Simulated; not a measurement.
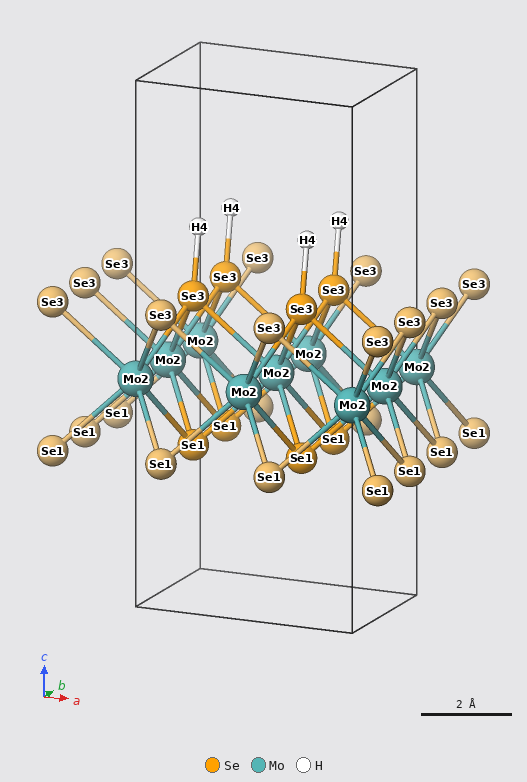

**Figure 1.** The structure as given in the input (ball-and-stick view of the 2 × 2 repeat of the cell, with the vacuum cut short, seen slightly off an axis; neighbours outside the cell are drawn fainter; atoms are numbered from 1 in the order of the input).

# MoHSe2: a changed input and its effect

System: MoHSe2 (slab, 4 atoms in the cell).
Method of run 1: DFT PBE+D3(BJ), scalar-relativistic, plane waves, PAW, PAW set soft_1, spin-polarised.

The structure derives from an entry of the Crystallography Open Database. The input holds or restrains some coordinates. Text and figures count atoms from 1; the logs count them from 0 in places.

The input, run 1:
```yaml
crystal:
  lattice:
    - [3.2820569396, 0.0, 0.0]
    - [-1.6410284698, 2.8423446863, 0.0]
    - [0.0, 0.0, 18.8500024245]
  atoms:
    - { symbol: Se, position: [0.3333333333, 0.6666666667, 0.2122015642] }
    - { symbol: Mo, position: [0.0, 0.0, 0.30105942] }
    - { symbol: Se, position: [0.3333333333, 0.6666666667, 0.3899205029] }
    - { symbol: H, position: [0.3333333333, 0.8333333333, 0.4687520554], spin: 1.0 }
basis:
  ecutwfc: 420
kpoints:
  mp_grid: { grid: [9, 9, 1] }
hamiltonian:
  xc: pbe
  pseudopotentials: { kind: paw, paw: { folder: soft_1 } }
  dispersion: d3bj
scf:
  occupations: { method: gaussian, width: 0.05 }
output:
  forces: true
  eigenvalues: true
  populations: true
magnetization:
  spin_polarized: true
relax:
  adjacent_minimum: "off"
  f_tol: 0.025
  max_steps: 16
  constraints: [{ sites: [0, 1, 2] }, { sites: [3], fix: xy }]
efield:
  axis: 3
  dipole_correction: true
  ramp_width: 0.04
```

Launched with:
```bash
dft run input.yaml --threads 1 --pin off --max-ram 3072MiB --backend cpu --events-out ev --progress --plain --runs-dir out
```

Hardware: 1 thread of Intel Xeon (Granite Rapids), 32 GiB of memory available, shared host.

Output, shortened to warnings, some set-up lines, iterations and results (run 1):
```
WARN: the starting moments were not kept: the SCF closed with an absolute magnetisation of 4.1e-5 μB, where they sum to 1 μB in size (1 site). That is at most 0.1 of that sum. Measured as dr2_m measures the in/out step, that magnetisation stands 2.2e-10 eV from none, at or under the dr2_threshold of 1.6e-5 eV: it is no larger than a step whose dr2_m would equal this threshold. The system may hold …
Basis set: ecut = 420 eV, 3507 PW (Γ), exchange–correlation on 48×48×256 points (8 copies of the dense FFT grid, shifted against one another)
Symmetry: 1 space group operations
k-points: 41 of 81 (time reversal used)
Initial density: superposition of atomic densities (neutral atoms: chi_scale 0, normalization atom)
[...]
SCF iter   1: F=—  HF=-15911.678542 eV  |F-HF|=—  |Δ(HF+E_count)|=         —  Δρ=2.35e-2 (↑1.80e-2 ↓2.35e-2)  dr2=3.64e0  dr2_m=1.25e-1  M=0.680 μB ∫|m|=0.743 μB  β_m=0.30  …
SCF iter   2: F=—  HF=-15911.292541 eV  |F-HF|=—  |Δ(HF+E_count)|=   3.86e-1  Δρ=1.64e-2 (↑1.09e-2 ↓1.64e-2)  dr2=1.21e0  dr2_m=9.11e-2  M=0.630 μB ∫|m|=0.684 μB  β_m=0.30  …
SCF iter   3: F=—  HF=-15911.166051 eV  |F-HF|=—  |Δ(HF+E_count)|=   1.26e-1  Δρ=9.54e-3 (↑5.81e-3 ↓9.54e-3)  dr2=1.03e-1  dr2_m=6.61e-2  M=0.626 μB ∫|m|=0.672 μB  β_m=0.30  …
SCF iter   4: F=—  HF=-15911.230315 eV  |F-HF|=—  |Δ(HF+E_count)|=   6.43e-2  Δρ=6.84e-3 (↑3.97e-3 ↓6.84e-3)  dr2=3.07e-2  dr2_m=4.34e-2  M=0.604 μB ∫|m|=0.645 μB  β_m=0.30  …
SCF iter   5: F=—  HF=-15911.267932 eV  |F-HF|=—  |Δ(HF+E_count)|=   3.76e-2  Δρ=5.10e-3 (↑3.45e-3 ↓5.10e-3)  dr2=8.91e-3  dr2_m=2.84e-2  M=0.575 μB ∫|m|=0.613 μB  β_m=0.30  …
[... 19 lines ...]
SCF iter   3: F=-15911.350378 eV  HF=-15911.350378 eV  |F-HF|=1.01e-8  |Δ(HF+E_count)|=   1.57e-8  Δρ=1.97e-6 (↑1.97e-6 ↓1.57e-6)  dr2=5.10e-8  dr2_m=2.61e-10  M=-0.000 μB …
SCF iter   4: F=-15911.350378 eV  HF=-15911.350378 eV  |F-HF|=1.20e-8  |Δ(HF+E_count)|=   2.39e-8  Δρ=6.83e-7 (↑5.34e-7 ↓6.83e-7)  dr2=1.53e-8  dr2_m=5.73e-11  M=-0.000 μB …
SCF iter   5: F=-15911.350378 eV  HF=-15911.350378 eV  |F-HF|=5.36e-9  |Δ(HF+E_count)|=   2.78e-9  Δρ=3.51e-7 (↑3.36e-7 ↓3.51e-7)  dr2=5.03e-9  dr2_m=2.48e-11  M=-0.000 μB …
SCF 2 converged in 5 iterations: F = -15911.350378 eV  dr2 = 5.03e-9
relax step   2: F+E_penalty+E_count = -15911.35037833 eV  Δ(F+E_penalty+E_count) = -1.249e-7 eV  max|allowed force component| = 1.907e-3 eV/Å  Δτ_max = 0.0000 Å  (5 SCF …
SCF converged after 5 iterations
Magnetization: -0.0000 μB (23.5000 up, 23.5000 down)
Absolute magnetization: 0.0000 μB (∫|ρ↑−ρ↓|, with the PAW one-centre terms)
Spin contamination: 0.0000 ħ² per cell (⟨S²⟩ above its minimum at these occupations)
Per-site moments (μB) at R_I (Å): [(-2.7762396219179006e-7, 1.0432384954834104), (-5.187143777010497e-7, 1.0432384954834104), (1.5870088318486e-7, 0.6531766481474921), (-8.823155347037891e-7, 0.6531766481474921)]
Free energy (F): -15911.350378 eV
Harris-Foulkes:  -15911.350378 eV  (|F-HF|=5.36e-9)
Internal energy: -15911.346386 eV  (E = F + TS)
E sigma→0 (E₀):  -15911.348382 eV
Entropy (-TS):   -0.003992 eV (-0.998 meV/atom)
Fermi energy:    1.950018 eV
Dipole field:    D = 0.031920 V/Å  (p = 0.031020 e·Å, saw-weighted, corrected)
Work function:   Φ+ = 3.7764 eV   Φ− = 4.3780 eV
Levels:          The Fermi level and band energies are counted from a zero that moves with the ramp; work functions are not
--- Per-component energies (eV) ---
  E_band       = -1341.935088
  E_kinetic    = 658.936716
  E_local      = -40632.533681  (includes V_loc(G=0)·N_el)
  E_nonlocal   = -558.102237
  E_hartree    = 20069.221034
  E_xc         = -355.797799
  E_vxc        = -412.683794  (∫ρ·V_xc dr)
  E_paw        = -7472.941793  (= ΣΔE_a)
  E_vpaw       = -536.998054  (= ΣTr[D̂ρ^β])
  E_aug_tail   = -0.001638  (compensation charges beyond the density's cutoff)
  E_efield     = 0.000495  (sawtooth field / dipole correction)
  E_vefield    = 1.014770  (∫n·V_field dr)
  E_ewald      = 12380.999529
  E_disp       = -1.127013  (pairwise vdW)
  E_smearing   = -0.003992  (= −TS)
  E_closure    = 0.000000  (closes the sum)
  Σ components = -15911.350378   (vs F -15911.350378, Δ=0.00e0)
--- Forces (eV/Å), atoms counted from 1 ---
  atom   1  Se    -0.00856872    -0.05475965    -0.07476292
  atom   2  Mo     0.00730122    -0.36151473    -0.54584764
  atom   3  Se    -0.03053876     0.09216590     0.62248198
  atom   4  H      0.03181093     0.32410378    -0.00190690
  max |Σ_I F_I| component: 3.55e-5 eV/Å
--- Relaxed structure (2 steps of the walk, 2 accepted, 0 SCFs on fresh bases) ---
  F+E_penalty+E_count = -15911.35037833 eV   max|allowed force component| = 1.907e-3 eV/Å
  atoms:
    - { symbol: Se, position: [0.3333333333, 0.6666666667000001, 0.2122015642] }
    - { symbol: Mo, position: [0.0, 0.0, 0.30105942] }
    - { symbol: Se, position: [0.3333333333, 0.6666666667000001, 0.3899205029] }
    - { symbol: H, position: [0.3333333333, 0.8333333333000001, 0.4687520553999999] }
--- Löwdin populations: 4 sites ---
  site symbol       q [e]    m [muB]
     0     Se     16.0063    -0.0000
     1     Mo     13.8579    -0.0000
     2     Se     15.9116     0.0000
[...]
```

For run 2 the input was changed thus:
```diff
-basis:
-  ecutwfc: 420
+  mixing: { algorithm: broyden, beta: 0.7 }
-  populations: true
```

Predict how the results change.

The energy doesn't change within 0.01 meV per atom. The SCF takes 27 iterations over all geometry steps against 25.

Output, shortened to warnings, some set-up lines, iterations and results (run 2):
```
WARN: the starting moments were not kept: the SCF closed with an absolute magnetisation of 7.1e-4 μB, where they sum to 1 μB in size (1 site). That is at most 0.1 of that sum. Measured as dr2_m measures the in/out step, that magnetisation stands 7.3e-8 eV from none, at or under the dr2_threshold of 1.6e-5 eV: it is no larger than a step whose dr2_m would equal this threshold. The system may hold …
Basis set: ecut = 420 eV, 3507 PW (Γ), exchange–correlation on 48×48×256 points (8 copies of the dense FFT grid, shifted against one another)
Symmetry: 1 space group operations
k-points: 41 of 81 (time reversal used)
Initial density: superposition of atomic densities (neutral atoms: chi_scale 0, normalization atom)
[...]
SCF iter   1: F=—  HF=-15911.678542 eV  |F-HF|=—  |Δ(HF+E_count)|=         —  Δρ=2.35e-2 (↑1.80e-2 ↓2.35e-2)  dr2=3.64e0  dr2_m=1.25e-1  M=0.680 μB ∫|m|=0.743 μB  β_m=0.70  …
SCF iter   2: F=—  HF=-15911.237032 eV  |F-HF|=—  |Δ(HF+E_count)|=   4.42e-1  Δρ=1.05e-2 (↑7.36e-3 ↓1.05e-2)  dr2=2.80e-1  dr2_m=4.90e-2  M=0.621 μB ∫|m|=0.668 μB  β_m=0.70  …
SCF iter   3: F=—  HF=-15911.420823 eV  |F-HF|=—  |Δ(HF+E_count)|=   1.84e-1  Δρ=6.77e-3 (↑6.77e-3 ↓4.36e-3)  dr2=1.38e0  dr2_m=2.25e-2  M=0.505 μB ∫|m|=0.549 μB  β_m=0.70  …
SCF iter   4: F=—  HF=-15911.382721 eV  |F-HF|=—  |Δ(HF+E_count)|=   3.81e-2  Δρ=4.34e-3 (↑3.47e-3 ↓4.34e-3)  dr2=5.98e-1  dr2_m=6.48e-3  M=0.428 μB ∫|m|=0.464 μB  β_m=0.70  …
SCF iter   5: F=—  HF=-15911.349792 eV  |F-HF|=—  |Δ(HF+E_count)|=   3.29e-2  Δρ=2.53e-3 (↑2.53e-3 ↓1.91e-3)  dr2=9.82e-2  dr2_m=3.34e-3  M=0.346 μB ∫|m|=0.378 μB  β_m=2.80  …
[... 21 lines ...]
SCF iter   6: F=—  HF=-15911.350378 eV  |F-HF|=—  |Δ(HF+E_count)|=   1.80e-8  Δρ=3.37e-7 (↑3.08e-7 ↓3.37e-7)  dr2=9.01e-11  dr2_m=1.57e-10  M=0.000 μB ∫|m|=0.000 μB  β_m=2.80 …
SCF iter   7: F=—  HF=-15911.350378 eV  |F-HF|=—  |Δ(HF+E_count)|=   1.94e-8  Δρ=1.99e-7 (↑1.96e-7 ↓1.99e-7)  dr2=2.13e-11  dr2_m=6.01e-11  M=0.000 μB ∫|m|=0.000 μB  β_m=2.80 …
SCF iter   8: F=-15911.350378 eV  HF=-15911.350378 eV  |F-HF|=2.01e-9  |Δ(HF+E_count)|=   9.25e-9  Δρ=9.77e-8 (↑9.12e-8 ↓9.77e-8)  dr2=3.62e-12  dr2_m=1.38e-11  M=0.000 μB …
SCF 2 converged in 8 iterations: F = -15911.350378 eV  dr2 = 3.62e-12
relax step   2: F+E_penalty+E_count = -15911.35037833 eV  Δ(F+E_penalty+E_count) = -1.526e-8 eV  max|allowed force component| = 1.877e-3 eV/Å  Δτ_max = 0.0000 Å  (8 SCF …
SCF converged after 8 iterations
Stability not checked: this state was not tested for a lower state beside it, because the mixer in use, unlike msr1, does not test its closes by its own steps (another_mixer; see scf.mixing.algorithm and scf.lower_state_search)
Magnetization: 0.0001 μB (23.5001 up, 23.4999 down)
Absolute magnetization: 0.0001 μB (∫|ρ↑−ρ↓|, with the PAW one-centre terms)
Spin contamination: 0.0000 ħ² per cell (⟨S²⟩ above its minimum at these occupations)
Per-site moments (μB) at R_I (Å): [(-1.5275666486237544e-6, 1.0432384954834104), (4.546051132633211e-5, 1.0432384954834104), (4.669602857445737e-6, 0.6531766481474921), (1.7481628189320956e-5, 0.6531766481474921)]
Free energy (F): -15911.350378 eV
Harris-Foulkes:  -15911.350378 eV  (|F-HF|=2.01e-9)
Internal energy: -15911.346386 eV  (E = F + TS)
E sigma→0 (E₀):  -15911.348382 eV
Entropy (-TS):   -0.003992 eV (-0.998 meV/atom)
Fermi energy:    1.950040 eV
Dipole field:    D = 0.031864 V/Å  (p = 0.030965 e·Å, saw-weighted, corrected)
Work function:   Φ+ = 3.7769 eV   Φ− = 4.3775 eV
Levels:          The Fermi level and band energies are counted from a zero that moves with the ramp; work functions are not
--- Per-component energies (eV) ---
  E_band       = -1341.933700
  E_kinetic    = 658.936434
  E_local      = -40632.527543  (includes V_loc(G=0)·N_el)
  E_nonlocal   = -558.102609
  E_hartree    = 20069.215261
  E_xc         = -355.797775
  E_vxc        = -412.683760  (∫ρ·V_xc dr)
  E_paw        = -7472.941526  (= ΣΔE_a)
  E_vpaw       = -536.997931  (= ΣTr[D̂ρ^β])
  E_aug_tail   = -0.001638  (compensation charges beyond the density's cutoff)
  E_efield     = 0.000493  (sawtooth field / dipole correction)
  E_vefield    = 1.012990  (∫n·V_field dr)
  E_ewald      = 12380.999529
  E_disp       = -1.127013  (pairwise vdW)
  E_smearing   = -0.003992  (= −TS)
  E_closure    = 0.000000  (closes the sum)
  Σ components = -15911.350378   (vs F -15911.350378, Δ=0.00e0)
--- Forces (eV/Å), atoms counted from 1 ---
  atom   1  Se    -0.00857043    -0.05475943    -0.07477145
  atom   2  Mo     0.00729853    -0.36151673    -0.54584762
  atom   3  Se    -0.03053567     0.09215186     0.62246404
  atom   4  H      0.03180711     0.32412550    -0.00187734
  max |Σ_I F_I| component: 3.24e-5 eV/Å
--- Relaxed structure (2 steps of the walk, 2 accepted, 0 SCFs on fresh bases) ---
  F+E_penalty+E_count = -15911.35037833 eV   max|allowed force component| = 1.877e-3 eV/Å
  atoms:
    - { symbol: Se, position: [0.3333333333, 0.6666666667000001, 0.2122015642] }
    - { symbol: Mo, position: [0.0, 0.0, 0.30105942] }
    - { symbol: Se, position: [0.3333333333, 0.6666666667000001, 0.3899205029] }
[...]
```

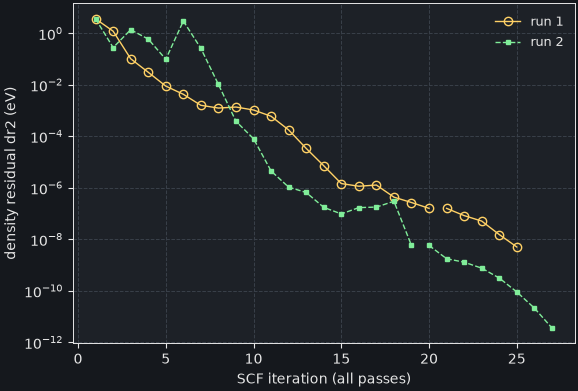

**Figure 2.** Convergence of the two runs: density residual dr2 against the SCF iteration. A break in a curve parts two SCF passes. Run 1 takes 25 iterations in all, and run 2 takes 27.

The two runs side by side:

```tsv
quantity	run 1	run 2
outcome	converged	converged
free energy per atom (eV)	−3977.8376	−3977.8376
energy per atom, smearing taken to zero (eV)	−3977.8371	−3977.8371
gap on the mesh (eV)	0.00	0.00
net moment of the cell (μB)	0.00	0.00
absolute moment of the cell (μB)	0.00	0.00
work function (eV)	3.78	–
largest force (eV/Å)	0.655	0.655
SCF iterations	25	27
irreducible k-points	41	41
wall time (shared host)	63 s	71 s
```

For both runs: Warnings: some starting moments were not kept.
